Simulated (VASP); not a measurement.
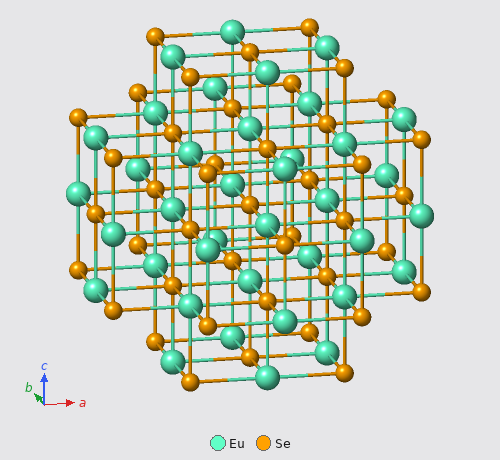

System EuSe (space group Fm-3m, No. 225); source of the atomic positions: the geometry relaxed with VASP Kohn-Sham DFT of a periodic cell, PBEsol, VASP PAW PBE potentials, semicore (VASP 6.6.1).

Bonds are taken as Eu–Se below 3.4 Å; no other contact counts. Simplification: prune 0- and 1-connected atoms, fold 2-connected ones into links.

What kind of net remains, and which atoms are its nodes?

A uninodal 6-connected, three-periodic net: Eu and Se are 6-connected nodes.

Name the underlying net.

It is the pcu net, known from NaCl, ReO3 and the B-X framework of perovskite.

Is the net interpenetrated?

It is a single net, without interpenetration.

How many nodes does the smallest cycle have?

Four.

Give the point symbol of each node (shortest cycle at each angle).

Eu and Se: 4¹²·6³.

Cost: the PBEsol cell relaxation behind this (2 atoms in its input) took 3.1 min of wall time on one MPI rank of Intel Xeon 6975P-C (Granite Rapids). The host was shared with other jobs, which can slow a run.
